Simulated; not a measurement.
# K3BrO: the cost of one run

Program: an electronic-structure code. Level of theory: DFT PBE, scalar-relativistic, plane waves, PAW. These are calculated values, not measurements.

## 1. The system as given

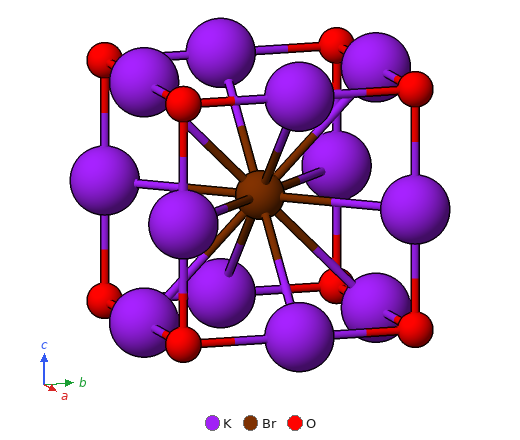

Start, viewed slightly off an axis; potassium purple, bromine brown, oxygen red. Atoms on the faces are drawn again on the opposite ones.

As a file:

```
K Br O
1.0
     5.19026    0.00000    0.00000
     0.00000    5.19026    0.00000
     0.00000    0.00000    5.19026
K Br O
3 1 1
Direct
  0.00000 0.00000 0.50000
  0.00000 0.50000 0.00000
  0.50000 0.00000 0.00000
  0.50000 0.50000 0.50000
  0.00000 0.00000 0.00000
```

The structure comes from the Materials Project (structure only).

## 2. The listed cell as it stands

The input, input.yaml:

```yaml
crystal:
  lattice:
    - [5.19026401, 0.0, 0.0]
    - [0.0, 5.19026401, 0.0]
    - [0.0, 0.0, 5.19026401]
  atoms:
    - { symbol: K, position: [0.0, 0.0, 0.5] }
    - { symbol: K, position: [0.0, 0.5, 0.0] }
    - { symbol: K, position: [0.5, 0.0, 0.0] }
    - { symbol: Br, position: [0.5, 0.5, 0.5] }
    - { symbol: O, position: [0.0, 0.0, 0.0] }
basis:
  ecutwfc: 420
kpoints:
  mp_grid: { grid: [6, 6, 6] }
hamiltonian:
  xc: pbe
scf:
  occupations: { method: gaussian, width: 0.02 }
output:
  forces: true
  stress: true
  eigenvalues: true
  populations: true
```

What time and memory should one allow on 1 thread of an Arm CPU, shared host?

About 4.5 s, with a peak of 0.35 GiB.
